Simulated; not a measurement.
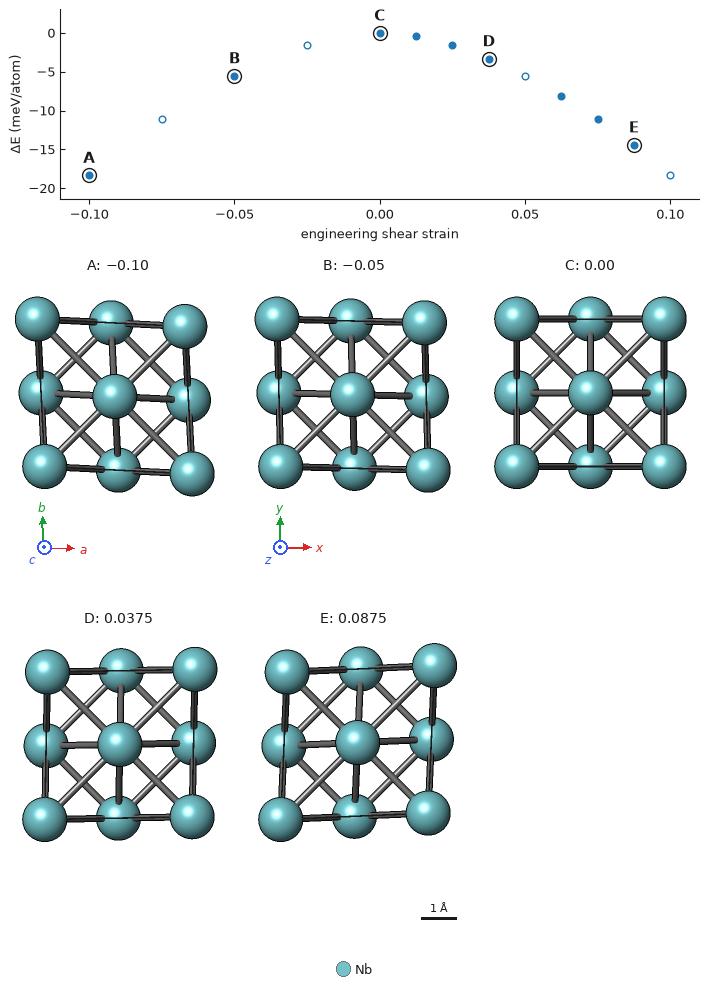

Energy scan for a crystal of Nb (Fm-3m), in which the cell is strained in shear in the xy plane, with the atoms kept at their fractional coordinates. x, y and z are the Cartesian axes of the input. The lettered frames are marked on the plot. Hollow markers are points alike by symmetry, not computed again. The picture is a ball-and-stick view of the conventional cell (4 times the calculation's cell), seen along the c axis. Lengths and directions refer to the drawn axes.

All numbers below come from an electronic-structure code, DFT r2SCAN, scalar-relativistic, plane waves, PAW. Settings: plane-wave cutoff 500 eV; k-point mesh 20 × 20 × 20; occupations gaussian; smearing width 0.15 eV; no spin polarisation. Energies (free energies at the smearing named) are counted from the cell as listed in its source, which wasn't relaxed.

Q: Read off the main features of the energy profile.

A: The lowest computed point lies at the strain −0.10 and 0.10 (by symmetry) (−18.3 meV/atom). A local maximum lies at 0.00 (0.0 meV/atom). The energy is still falling at the end of the range, so the minimum along this coordinate lies there or beyond. The unrelaxed reference is under a pressure of −2.0 GPa. The distortion takes the space group from Fm-3m to Immm. At the strain −0.10 the cell of the drawing goes a 4.230 → 4.235 Å, b 4.230 → 4.235 Å, γ 90.0° → 95.7°.

Cost: 9 of the runs behind this (r2SCAN single point) took 5.9 to 43 s of wall time each (median 32 s), on one thread of Arm Neoverse V1 or Arm Neoverse V2. Launch command: `dft run input.yaml --threads 1 --pin off --max-ram 2560MiB --backend cpu --events-out ev --progress --plain --runs-dir out`. The hosts were shared, and the program was a development build.
